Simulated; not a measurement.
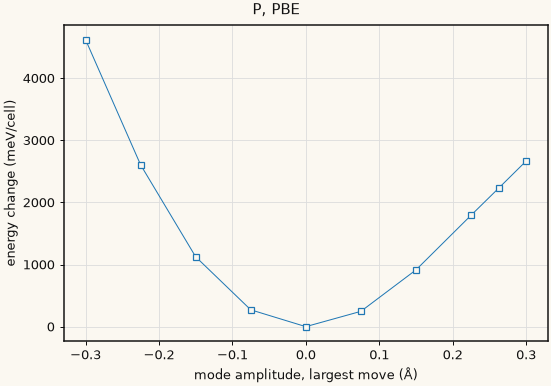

Plotted: energy change against mode amplitude for P, space group Cmce (No. 64).

Structure:
```xyz
4
Lattice="1.6552 -5.6427 0.0000 1.6552 5.6427 0.0000 0.0000 0.0000 4.5578" Properties=species:S:1:pos:R:3 pbc="T T T"
P     1.6552    4.5811    4.1645
P     1.6552   -1.0616    2.6721
P     1.6552   -4.5811    0.3932
P     1.6552    1.0616    1.8856
```

Displacement pattern for amplitude 1 (x, y, z for each atom, in the order of the cell):
```csv
atom,x,y,z
P1,0.00,0.35,0.94
P2,0.00,0.35,-0.94
P3,0.00,-0.35,-0.94
P4,0.00,-0.35,0.94
```

Calculation: a normal mode of the cell frozen into a crystal at growing amplitude, by plane-wave density functional theory with PAW datasets, free energies less that of the undisturbed cell, pressure positive in compression; scalar-relativistic. Level: PBE, no spin polarisation.

wave cutoff 420 eV; k mesh 10×10×8; occupations Gaussian; smearing width 0.03 eV; k shift (0, 0, 0) (mesh steps); start relaxed.

From this curve and the settings, what does the calculation give for the force along the mode, pressure and gap on the k mesh at the same points?

The force along the mode goes from 28.7 eV/Å at mode amplitude −0.3000 Å to −11.9 eV/Å at 0.3000 Å, not monotonically, with a low of −12.0 eV/Å at 0.2250 Å, and changes sign near 0.000 Å. The pressure goes from 22.8 GPa at mode amplitude −0.3000 Å to 6.9 GPa at 0.3000 Å, not monotonically, with a low of −0.5 GPa at 0.0750 Å, and changes sign near 0.001 Å and 0.107 Å. The gap on the k mesh is closed at 8 of the 10 points and is largest, 0.275 eV, at 0.0750 Å.

| mode amplitude, largest move (Å) | force along the mode (eV/Å) | pressure (GPa) | gap on the k mesh (eV) |
| --- | --- | --- | --- |
| −0.3000 | 28.7 | 22.8 | 0.000 |
| −0.2250 | 23.8 | 13.8 | 0.000 |
| −0.1500 | 15.5 | 7.0 | 0.000 |
| −0.0750 | 7.4 | 2.5 | 0.000 |
| 0.0000 | 0.0 | 0.0 | 0.122 |
| 0.0750 | −6.3 | −0.5 | 0.275 |
| 0.1500 | −10.8 | 0.7 | 0.000 |
| 0.2250 | −12.0 | 3.2 | 0.000 |
| 0.2625 | −11.3 | 4.7 | 0.000 |
| 0.3000 | −11.9 | 6.9 | 0.000 |

Caveats: narrow smearing for a metal.

Run times: 10 of the runs behind this (PBE single point; inputs of 4 atoms) took 11 to 14 s of wall time each (median 12 s), on 2 threads of AMD EPYC (Zen 3). Launch command: `dft run input.yaml --threads 2 --pin off --max-ram 5120MiB --backend cpu --events-out ev --progress --plain --runs-dir out`. The hosts were shared, and the program was a development build.
